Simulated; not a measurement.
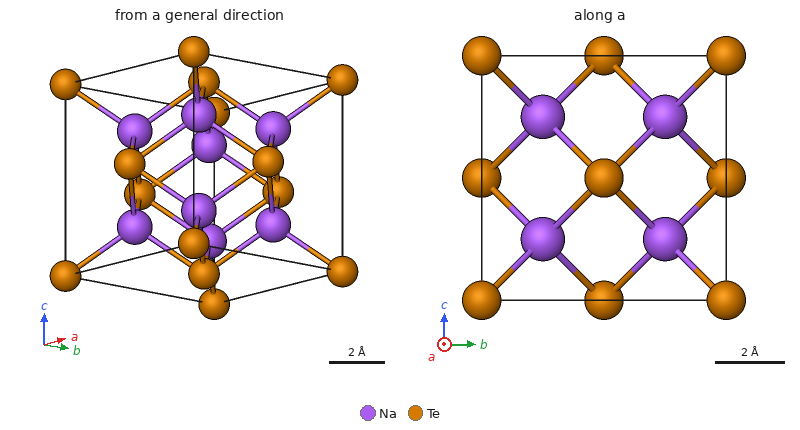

An orthographic ball-and-stick view of the structure, from a general direction and along the a axis. The wireframe shows the conventional unit cell.

Edges and angles: a = 7.18 Å, b = 7.18 Å, c = 7.18 Å, α = 90.00°, β = 90.00°, γ = 90.00°.

Bonds shown: Na–Te up to 3.92 Å (cut-off distances).

**Formula?**

Na2Te. The cell holds 8 Na, 4 Te, counting shared atoms by their share.

**Which of the Bravais lattices applies?**

Face-centred cubic.

**Give the space group.**

Fm-3m (No. 225), with Na on 8c and Te on 4a.

**Name the structure type.**

Antifluorite.

**How many neighbours does Na have, and of what kind?**

Four Te in a tetrahedral arrangement at about 3.1 Å.

**Describe the connectivity.**

The bonds build a three-dimensional framework.

The cell started as a structure based on an entry of the Crystallography Open Database. The cell was then strained or its atoms displaced on purpose. The program was used for an electronic-structure calculation on it.

Time and hardware: the PBE single point behind this (3 atoms in its input) took 2.1 s of wall time on one thread of Arm Neoverse V2. The host was shared, so the time is rough. The program was a development build.
